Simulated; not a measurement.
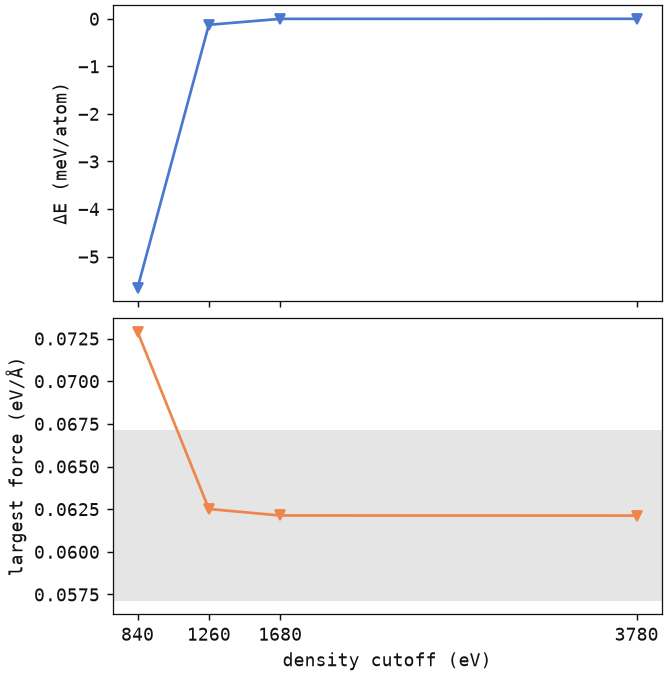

Convergence test: the density cutoff is varied and all else is held.
The run: Al3Cu2 (P-3m1, 5 atoms in the cell), by DFT PBEsol, scalar-relativistic, plane waves, PAW; cutoff 420 eV, 12×12×8 k-mesh, Gaussian smearing of 0.1 eV.
ΔE is the free energy less its value at the largest setting, 3780 eV.
Dashed lines or grey bands mark the tolerance: 0.005 eV/Å.

Question: What is enough for the free energy to 1 meV/atom?

Answer: The free energy is within 1 meV/atom of the largest setting's value from 1260 eV on. It is off by −5.7 meV/atom at 840 eV.

Question: And the largest force, to 0.005 eV/Å?

Answer: The largest force is within 0.005 eV/Å of the largest setting's value from 1260 eV on. It is 0.073 eV/Å at 840 eV and 0.062 eV/Å at 3780 eV.

Timing: 4 timed runs behind this (PBEsol single point; inputs of 5 atoms) took 18 to 42 s of wall time each, on one thread of Intel Xeon at 2.5 GHz (Skylake/Cascade Lake) or Intel Xeon at 2.7 GHz. The hosts were shared, and the program was a development build.
